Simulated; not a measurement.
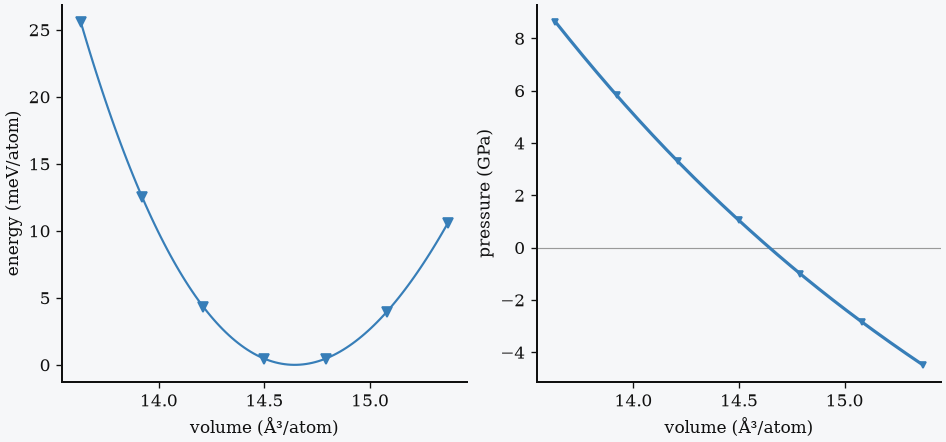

Method: all-electron LAPW DFT, no spin polarisation; energies at scaled volumes of the given cell, shape and fractions fixed, counted from the fit's minimum, third-order Birch-Murnaghan fit. Level: PBEsol.

k mesh 10×10×4; occupations Fermi–Dirac; smearing width 0.05 eV; potentials all electron LAPW, scalar relativistic; program settings basis error eV/atom 0.001.

Cell as given: a = 2.778 Å, b = 2.778 Å, c = 7.513 Å, α = 90.00°, β = 90.00°, γ = 90.00°; 4 atoms.

Energy and pressure against volume for Al₃Cu, space group P4/mmm (No. 123).

A third-order Birch–Murnaghan fit gives V0 = 14.64 Å³/atom, B0 = 103 GPa and B′ = 4.4. The energy is 25.61 meV/atom at volume 13.63 Å³/atom and 10.61 meV/atom at 15.37 Å³/atom; the lowest computed point is at volume 14.50 Å³/atom (0.46 meV/atom), in a single well. The pressure falls from 8.64 GPa at volume 13.63 Å³/atom to −4.48 GPa at 15.37 Å³/atom, and changes sign near 14.65 Å³/atom.

Note: the atomic fractions, and in a volume scan the shape, are frozen while scaling, which makes layered, chain and framework solids too stiff.

The PBEsol equation of state behind this (4 atoms in its input) took 2.1 min (wall time) on 2 threads of Arm Neoverse V1. The host was shared with other jobs. The program was a development build.
